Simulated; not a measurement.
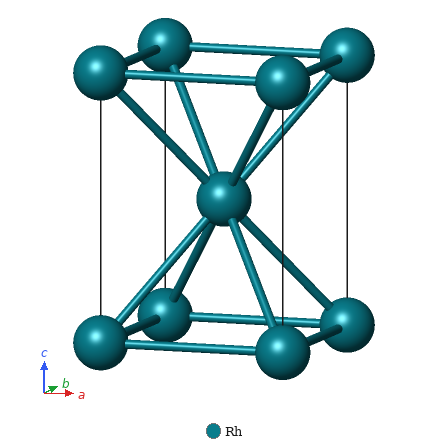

System: Rh, space group Fm-3m (No. 225). The picture shows the cell.

The given structure:
```xyz
2
Lattice="0.0000 -1.9150 -1.9150 0.0000 1.9150 -1.9150 3.8299 0.0000 0.0000" Properties=species:S:1:pos:R:3 pbc="T T T"
Rh    1.9150    0.0000   -1.9150
Rh    0.0000    0.0000    0.0000
```

Displacement pattern for amplitude 1 (x, y, z for each atom, in the order of the cell):
```tsv
atom	x	y	z
Rh1	1.00	0.00	0.00
Rh2	-1.00	0.00	0.00
```

Method: a normal mode of the cell frozen into a crystal at growing amplitude, by plane-wave density functional theory with PAW datasets, free energies less that of the undisturbed cell, pressure positive in compression; scalar-relativistic. Level: PBE, no spin polarisation.

- wave cutoff: 420 eV
- k mesh: 22×22×16
- occupations: Gaussian
- smearing width: 0.15 eV
- k shift: (0, 0, 0) (mesh steps)
- start: relaxed

The points at mode amplitude −0.09, −0.03, 0.06 and 0.12 follow from computed ones by symmetry.

Describe the result: the energy change, force along the mode and pressure against mode amplitude. The mode amplitude takes the values −0.120, −0.090, −0.060, −0.030, 0.000, 0.015, 0.030, 0.045, 0.060, 0.075, 0.090, 0.105, 0.120 Å.

The energy rises on both sides of the starting structure, which is therefore a minimum along this path. The energy change is 282.0 meV/cell at mode amplitude −0.120 Å and 282.0 meV/cell at 0.120 Å; the lowest computed point is at mode amplitude 0.000 Å (0.0 meV/cell). The force along the mode falls from 4.90 eV/Å at mode amplitude −0.120 Å to −4.90 eV/Å at 0.120 Å, and changes sign near 0.000 Å. The pressure goes from 7.889 GPa at mode amplitude −0.120 Å to 7.889 GPa at 0.120 Å, not monotonically, with a low of 0.094 GPa at 0.000 Å. The harmonic force constant k (E = k x²/2 near the start) is 37.6 eV/Å².

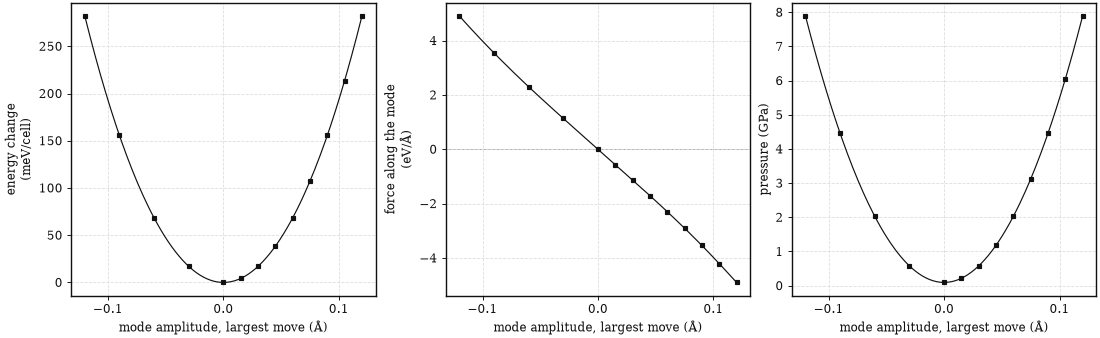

Run times: 9 of the runs behind this (PBE single point; inputs of 2 atoms) took 7.5 to 21 s of wall time each (median 12 s), on 2 threads of Intel Xeon at 2.7 GHz. Launch command: `dft run input.yaml --threads 2 --pin off --max-ram 5120MiB --backend cpu --events-out ev --progress --plain --runs-dir out`. The hosts were shared, so the times are rough. The program was a development build.
